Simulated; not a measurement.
Geometry relaxation of Ag

Ag (C2/c, 4 atoms in the cell), computed with DFT PBE, scalar-relativistic, plane waves, PAW, no spin polarisation.

The structure derives from a Materials Project entry. It belongs to a series of runs on one base structure; here: shear of c along a, cell held, atoms relaxed: +6.0 %. Figures and captions count atoms from 1; the log counts them from 0 in places.

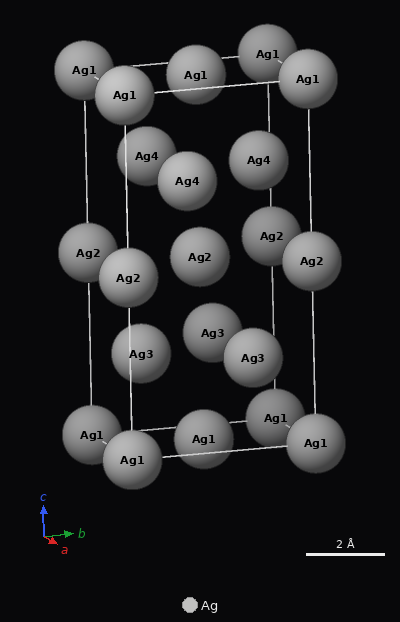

*The starting structure (spheres-only view of the cell 2 times as large as that of the calculation, set on its symmetry axes, seen slightly off an axis; atoms are numbered from 1 in the order of the input).*

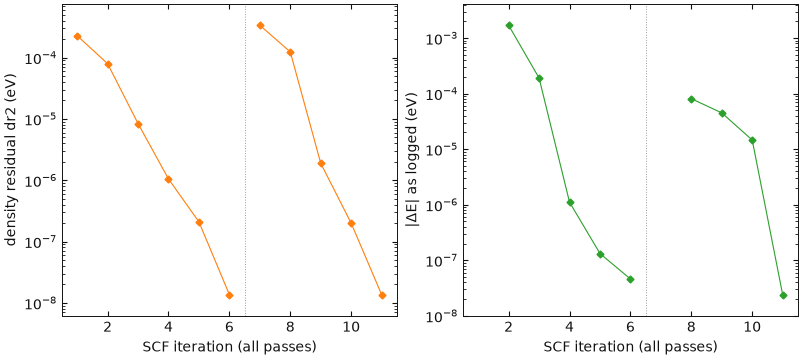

*Convergence of the self-consistent field: density residual dr2 and size of the energy change against the SCF iteration. The dotted lines part the SCF passes of the relaxation: geometry steps, rejected trials and re-solves on a re-selected basis.*

The passes take 6 and 5 iterations.

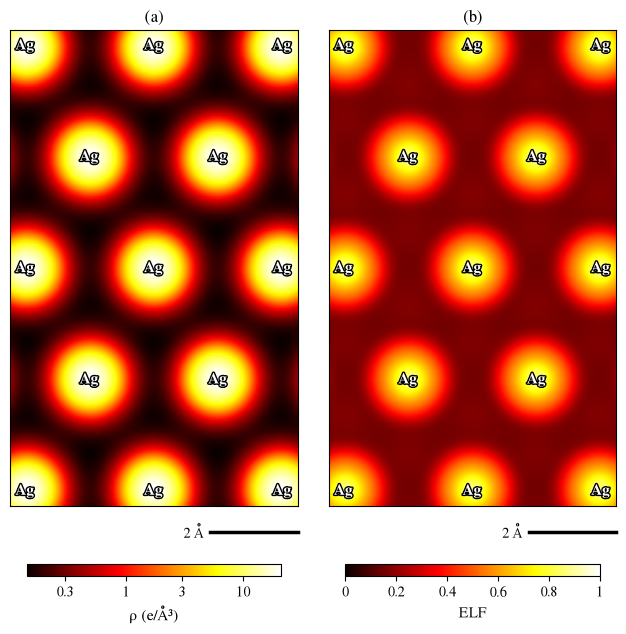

*(a) valence charge density (pseudo); (b) electron localisation function on the (001) plane of the conventional cell.*

The section cuts through Ag sites. Ag–Ag (2.93 Å): ρ is about 0.2 e/Å³ halfway; the ELF is about 0.15 at the midpoint; no shared electron pair. Away from the nuclei the density in this plane falls to 0.14 e/Å³ at its lowest. The strong features right at Ag lie inside the PAW spheres (semicore, d or f shells) and say nothing about bonding. In a PAW calculation such maps are meaningful between the atoms, not at the nuclei.

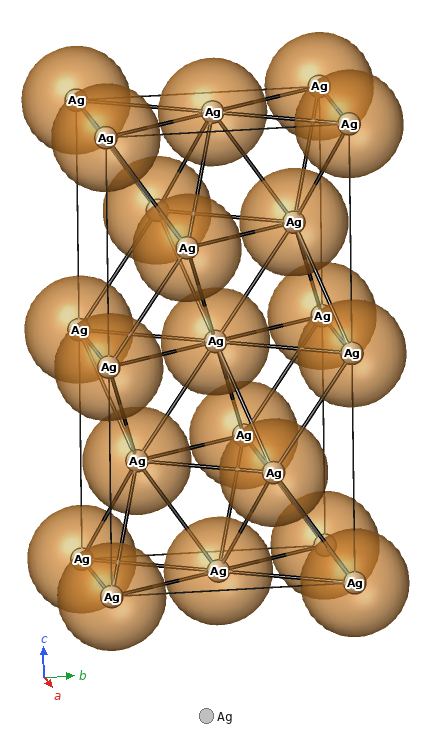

*Isosurface of the valence pseudo-density at 0.4 e/Å³ (orange), seen slightly off an axis. Sticks mark near contacts. The outline is the cell set on symmetry axes.*

At this value the density breaks into separate islands; it holds about 85 % of the electrons treated as valence (semicore included). It is pinched off along the Ag–Ag (2.87 Å), Ag–Ag (2.92 Å) and Ag–Ag (3.02 Å) contacts. On the grid the lowest density along these lines, outside the cores, is 0.22 e/Å³ (Ag–Ag, 2.87 Å), 0.2 e/Å³ (Ag–Ag, 2.92 Å) and 0.18 e/Å³ (Ag–Ag, 3.02 Å).

The input that produced these results follows, with the program's output.

Input
```yaml
crystal:
  lattice:
    - [2.9342680618, 0.0, 0.0]
    - [-1.4671340309, 2.541150683, 0.0]
    - [0.5749560944, 0.0, 9.5826015726]
  atoms:
    - { symbol: Ag, position: [0.0, 0.0, 0.0] }
    - { symbol: Ag, position: [0.0, 0.0, 0.5] }
    - { symbol: Ag, position: [0.331275097, 0.662550194, 0.25] }
    - { symbol: Ag, position: [0.668724903, 0.337449806, 0.75] }
basis:
  ecutwfc: 420
kpoints:
  mp_grid: { grid: [24, 24, 6] }
hamiltonian:
  xc: pbe
scf:
  occupations: { method: gaussian, width: 0.1 }
output:
  forces: true
  stress: true
  eigenvalues: true
  write_density: true
  write_potential: true
  elf: true
  volumetric_format: npy
relax:
  adjacent_minimum: "off"
  f_tol: 0.008
  max_steps: 40
```

Launched with:
```bash
dft run input.yaml --threads 1 --pin off --max-ram 2560MiB --backend cpu --events-out ev --progress --plain --runs-dir out
```

The program's output
```
Warning: output.stress: scf.convergence.dr2_threshold = 6.4e-8 eV (the default of a walk held to its f_tol) is looser than the 4e-10 eV advised for a printed stress (1e-10 eV for each atom of the cell: 4). What an SCF threshold leaves in a stress goes as its square root, and in the free energy as the threshold itself, and one threshold admits the most on a small cell: of the crystals measured, under no hybrid functional and no lock of the moments, on runs that ended without the residual-converged pass, on stresses that held no estimate of that error, the worst erred by over 100 MPa in a component at 1e-7 eV an atom and by under 5 at 1e-10. Every solve of this run answers to scf.convergence.dr2_threshold, and the tensor of one is reported: a single SCF on the reported geometry and on this run's grids (its basis.xc_grid and basis.ecutrho_ratio typed), with scf.convergence.dr2_threshold at 4e-10 eV or tighter, prints it and tightens no other solve. Else set scf.convergence.dr2_threshold to 4e-10 eV or tighter. The threshold is an SCF's pass mark: one that does not reach it within its budget of iterations ends unconverged, or closes short of it on a stop that the run arms, and scf.convergence.dr2_threshold's page says what that costs each kind of run
Engine: dft, x86_64-unknown-linux-gnu
Pseudopotentials: kind: paw
Pseudopotential: Ag, paw, valence charge 19, recommended cutoff 420 eV (normal), Ag.paw
Functional definition: PBE
  parameter kappa = 0.804
  parameter beta = 0.06672455060314922
  exchange = pbe_x(kappa = kappa, mu = beta*pi^2/3)
  correlation = pbe_c(beta = beta)
Crystal: 4 atoms, lattice volume = 71.452 Å³
Basis set: ecut = 420 eV, 1379 PW (Γ), exchange–correlation on 40×40×144 points (8 copies of the dense FFT grid, shifted against one another)
Bands: 46, of which v1, the nominal top of the filled ones, is band 38 counted from 1 (37 counted from 0)
Symmetry: 4 space group operations
Space group: C2/c (ITA 15), of the structure as read, at distance tolerance 4.1e-5 Å
k-points: 914 of 3456
Non-local potential: Ag, projectors of the file, l = 0: 3, l = 1: 2, l = 2: 2, l = 3: 1
PAW form: soft (Blöchl's): semilocal exchange-correlation on the pseudo side does not see the compensation charge
PAW one-centre angular grid: Ag, 590 points (default); XC on 64 Gauss nodes
Initial density: superposition of atomic densities (neutral atoms: chi_scale 0, normalization atom), corrected by the library's trained network
Initial wavefunctions: pseudopotential atomic-orbital guess
Functional: x = pbe(κ = 0.804, μ = 0.2195149727645171), c = pbe(β = 0.06672455060314922)
SCF iter   1: F=—  HF=-30362.191032 eV  |F-HF|=—  |Δ(HF+E_count)|=         —  Δρ=1.01e-3  dr2=2.28e-4  ethr=1.77e-3  ⟨swp⟩=5.3  Hψ=132397  notcnv=0  defer=1007
preconditioner: auto → Kerker (q_TF=auto, 2.756 Å⁻¹)  [metal: Δε(μ)=0.005 eV  Ē_g=10.965 eV  σ=0.100 eV  W_gap=0.03  n_scr=30 (ndim 8)  ℏωp=29.1 eV  f_vac=0.000  D(μ)=0.99/eV (n_scr^D=4)]
SCF iter   2: F=—  HF=-30362.192733 eV  |F-HF|=—  |Δ(HF+E_count)|=   1.70e-3  Δρ=5.90e-4  dr2=7.97e-5  ethr=2.99e-7  ⟨swp⟩=2.8  Hψ=90179  notcnv=0  defer=1132
SCF iter   3: F=—  HF=-30362.192923 eV  |F-HF|=—  |Δ(HF+E_count)|=   1.91e-4  Δρ=9.54e-5  dr2=8.41e-6  ethr=1.05e-7  ⟨swp⟩=2.0  Hψ=59723  notcnv=0  defer=1132
iter 4 did not close the SCF: its close was put off for the readings that it lacked (scf_convergence_deferred on its scf_iter line)
SCF iter   4: F=-30362.192924 eV  HF=-30362.192925 eV  |F-HF|=3.07e-7  |Δ(HF+E_count)|=   1.11e-6  Δρ=3.46e-5  dr2=1.05e-6  ethr=1.11e-8  ⟨swp⟩=2.1  Hψ=59420  notcnv=0  defer=1132
iter 5 did not close the SCF: its close was put off for the readings that it lacked (scf_convergence_deferred on its scf_iter line)
SCF iter   5: F=-30362.192924 eV  HF=-30362.192925 eV  |F-HF|=1.57e-7  |Δ(HF+E_count)|=   1.32e-7  Δρ=1.09e-5  dr2=2.09e-7  ethr=1.38e-9  ⟨swp⟩=2.5  Hψ=61031  notcnv=0  defer=1132
SCF iter   6: F=-30362.192925 eV  HF=-30362.192925 eV  |F-HF|=6.01e-9  |Δ(HF+E_count)|=   4.60e-8  Δρ=3.95e-6  dr2=1.36e-8  ethr=2.75e-10  ⟨swp⟩=9.8  Hψ=285216  notcnv=0
SCF 1 converged in 6 iterations: F = -30362.192925 eV  dr2 = 1.36e-8
  greatest PAW one-centre occupation: 1.000 electrons in one spin orbital (limit 2), on the Ag atom at site 3 (counted from 0), in its partial waves of l = 0
relax step   1: F+E_penalty+E_count = -30362.19292458 eV  Δ(F+E_penalty+E_count) = +0.000e0 eV  max|allowed force component| = 1.402e-2 eV/Å  Δτ_max = 0.0000 Å  (6 SCF iters, dr2 threshold 1.60e-6 eV, accepted)
Initial density: handed on by an earlier stage of this run
Initial wavefunctions: those handed on with the density
iter 1 solved again at ethr=4.03e-7 eV; its pass at ethr=3.10e-3 eV (dr2=3.06e-4 eV) is discarded
SCF iter   1: F=—  HF=-30362.193277 eV  |F-HF|=—  |Δ(HF+E_count)|=         —  Δρ=6.75e-4  dr2=3.37e-4  ethr=4.03e-7  ⟨swp⟩=2.2  Hψ=127737  notcnv=0  defer=2388
preconditioner: auto → Kerker (q_TF=auto, 2.756 Å⁻¹)  [metal: Δε(μ)=0.013 eV  Ē_g=10.966 eV  σ=0.100 eV  W_gap=0.07  n_scr=30 (ndim 8)  ℏωp=29.1 eV  f_vac=0.000  D(μ)=0.99/eV (n_scr^D=4)]
SCF iter   2: F=—  HF=-30362.193196 eV  |F-HF|=—  |Δ(HF+E_count)|=   8.10e-5  Δρ=4.08e-4  dr2=1.24e-4  ethr=4.03e-7  ⟨swp⟩=1.3  Hψ=45259  notcnv=0  defer=2388
SCF iter   3: F=—  HF=-30362.193151 eV  |F-HF|=—  |Δ(HF+E_count)|=   4.50e-5  Δρ=8.16e-5  dr2=1.89e-6  ethr=1.63e-7  ⟨swp⟩=2.0  Hψ=59821  notcnv=0  defer=2388
SCF iter   4: F=—  HF=-30362.193136 eV  |F-HF|=—  |Δ(HF+E_count)|=   1.46e-5  Δρ=1.72e-5  dr2=1.99e-7  ethr=2.48e-9  ⟨swp⟩=2.1  Hψ=67451  notcnv=0  defer=2388
SCF iter   5: F=-30362.193136 eV  HF=-30362.193136 eV  |F-HF|=4.14e-9  |Δ(HF+E_count)|=   2.40e-8  Δρ=5.19e-6  dr2=1.36e-8  ethr=8.42e-11  ⟨swp⟩=12.4  Hψ=240916  notcnv=0
SCF 2 converged in 5 iterations: F = -30362.193136 eV  dr2 = 1.36e-8
relax step   2: F+E_penalty+E_count = -30362.19313644 eV  Δ(F+E_penalty+E_count) = -2.119e-4 eV  max|allowed force component| = 1.703e-3 eV/Å  Δτ_max = 0.0134 Å  (5 SCF iters, accepted)
SCF converged after 5 iterations
Free energy (F): -30362.193136 eV
Harris-Foulkes:  -30362.193136 eV  (|F-HF|=4.14e-9)
Internal energy: -30362.188195 eV  (E = F + TS)
E sigma→0 (E₀):  -30362.190666 eV
Entropy (-TS):   -0.004942 eV (-1.235 meV/atom)
Fermi energy:    16.356978 eV
--- Per-component energies (eV) ---
  E_band       = -1004.596602
  E_kinetic    = 2108.002826
  E_local      = -9068.499592  (includes V_loc(G=0)·N_el)
  E_nonlocal   = 320.210837
  E_hartree    = 4110.336655
  E_xc         = -738.887674
  E_vxc        = -938.780509  (∫ρ·V_xc dr)
  E_paw        = -15608.133142  (= ΣΔE_a)
  E_vpaw       = -1646.210109  (= ΣTr[D̂ρ^β])
  E_aug_tail   = 0.001284  (compensation charges beyond the density's cutoff)
  E_ewald      = -11485.219387
  E_smearing   = -0.004942  (= −TS)
  E_closure    = 0.000000  (closes the sum)
  Σ components = -30362.193136   (vs F -30362.193136, Δ=0.00e0)
--- Forces (eV/Å), atoms counted from 1 ---
  atom   1  Ag     0.00000000     0.00000000     0.00000000
  atom   2  Ag     0.00000000     0.00000000     0.00000000
  atom   3  Ag     0.00000000    -0.00170310     0.00000000
  atom   4  Ag     0.00000000     0.00170310     0.00000000
  max |Σ_I F_I| component: 2.17e-19 eV/Å
--- Stress (GPa, compression-positive) ---
       -0.249602       0.000000      -1.318186
        0.000000      -0.078558       0.000000
       -1.318186       0.000000       0.610080
  P = ⅓ Tr σ = 0.0940 GPa (0.940 kbar)
--- Band table (eV; the first three rows and the last of 914) ---
  k-point 0: bands = ["-75.5119", "-75.5065", "-75.5030", "-75.4975", "-39.0572", "-38.9884", "-38.9859", "-38.9417", "-38.9387", "-38.9272", "-38.9266", "-38.9261", "-38.9240", "-38.9174", "-38.9172", "-38.9161", "8.8869", "10.2222", "10.2271", "10.2292", "11.5673", "11.6735", "11.6954", "11.7031", "11.8279", "11.8992", "11.9003", "11.9022", "11.9444", "11.9537", "12.0270", "12.4457", "12.5035", "12.7806", "12.7887", "12.9721", "12.9786", "13.3375", "13.3878", "16.0506", "19.6955", "27.1084", "27.1271", "31.5662", "31.7934", "32.6380"]
  k-point 1: bands = ["-75.5117", "-75.5072", "-75.5022", "-75.4977", "-39.0548", "-39.0053", "-38.9689", "-38.9415", "-38.9388", "-38.9287", "-38.9272", "-38.9248", "-38.9229", "-38.9190", "-38.9177", "-38.9169", "8.9397", "9.9815", "10.2396", "10.3309", "11.5692", "11.6242", "11.7050", "11.7151", "11.7614", "11.8161", "11.8855", "11.8958", "11.9276", "11.9345", "12.4546", "12.4722", "12.5115", "12.7640", "12.7764", "13.0048", "13.0055", "13.3235", "13.3706", "15.6764", "20.1579", "25.5448", "28.6820", "31.6074", "31.8163", "32.5039"]
  k-point 2: bands = ["-75.5110", "-75.5086", "-75.5008", "-75.4984", "-39.0478", "-39.0222", "-38.9519", "-38.9408", "-38.9392", "-38.9296", "-38.9286", "-38.9260", "-38.9227", "-38.9214", "-38.9184", "-38.9177", "9.0952", "9.6567", "10.2684", "10.3395", "11.5656", "11.5697", "11.7312", "11.7455", "11.7548", "11.7927", "11.8485", "11.8781", "11.8925", "11.9087", "12.4943", "12.5263", "12.7375", "12.7497", "13.0545", "13.0719", "13.1721", "13.2903", "13.3257", "14.8768", "21.2228", "24.0092", "30.1577", "31.7153", "31.8543", "32.1247"]
  k-point 913: bands = ["-75.4989", "-75.4976", "-75.4937", "-75.4925", "-39.0385", "-39.0216", "-39.0206", "-39.0132", "-38.9995", "-38.9892", "-38.9748", "-38.9693", "-38.9682", "-38.9526", "-38.9482", "-38.9410", "10.6897", "10.7925", "10.8595", "11.0220", "11.1347", "11.2117", "11.3948", "11.5243", "11.6366", "11.7871", "11.9682", "12.0759", "12.2565", "12.3551", "12.7496", "12.8346", "12.8491", "13.4136", "13.4552", "13.4846", "15.7697", "17.0180", "17.5587", "21.6231", "22.1816", "22.4791", "22.7447", "23.0707", "23.7372", "25.0366"]
--- Relaxed structure (2 steps of the walk, 2 accepted, 0 SCFs on fresh bases) ---
  F+E_penalty+E_count = -30362.19313644 eV   max|allowed force component| = 1.703e-3 eV/Å
  atoms:
    - { symbol: Ag, position: [-3.0766775307733894e-38, 0.0, 1.5701714796896054e-37] }
    - { symbol: Ag, position: [0.0, 0.0, 0.5] }
    - { symbol: Ag, position: [0.3286301037467352, 0.6572602074934704, 0.25] }
    - { symbol: Ag, position: [0.671369896253265, 0.3427397925065298, 0.7500000000000001] }
```

Trajectory as extended XYZ (Å, eV, eV/Å), 2 frames, from step=1 to step=2
```
4
Lattice="2.9343 0.0000 0.0000 -1.4671 2.5412 0.0000 0.5750 0.0000 9.5826" Properties=species:S:1:pos:R:3:forces:R:3 step=1 energy=-30362.19292
Ag    0.0000    0.0000    0.0000    0.0000   0.0000   0.0000
Ag    0.2875    0.0000    4.7913    0.0000   0.0000   0.0000
Ag    0.1437    1.6836    2.3956    0.0000  -0.0140   0.0000
Ag    1.8984    0.8575    7.1870    0.0000   0.0140   0.0000
4
Lattice="2.9343 0.0000 0.0000 -1.4671 2.5412 0.0000 0.5750 0.0000 9.5826" Properties=species:S:1:pos:R:3:forces:R:3 step=2 energy=-30362.19314
Ag    0.0000    0.0000    0.0000    0.0000   0.0000   0.0000
Ag    0.2875    0.0000    4.7913    0.0000   0.0000   0.0000
Ag    0.1437    1.6702    2.3956    0.0000  -0.0017   0.0000
Ag    1.8984    0.8710    7.1870    0.0000   0.0017   0.0000
```

Summary

```tsv
quantity	value
outcome	converged
space group (tolerance 0.01 Å)	C2/c (15)
electrons treated	76
free energy	−30362.1931 eV
Fermi energy	16.357 eV
gap on the k-point mesh	none (metallic)
pressure	0.09 GPa
final volume	71.45 Å³
largest force (length of the vector) at the end	0.002 eV/Å
final cell	a = 2.934 Å, b = 2.934 Å, c = 9.600 Å, α = 91.72°, β = 86.57°, γ = 120.00°
hardware	1 thread of Intel Xeon (Sapphire Rapids), 32 GiB of memory available, shared host
wall time	2.9 min
peak memory	1.9 GiB
```

The program warns: the SCF threshold is looser than advised for the printed stress.
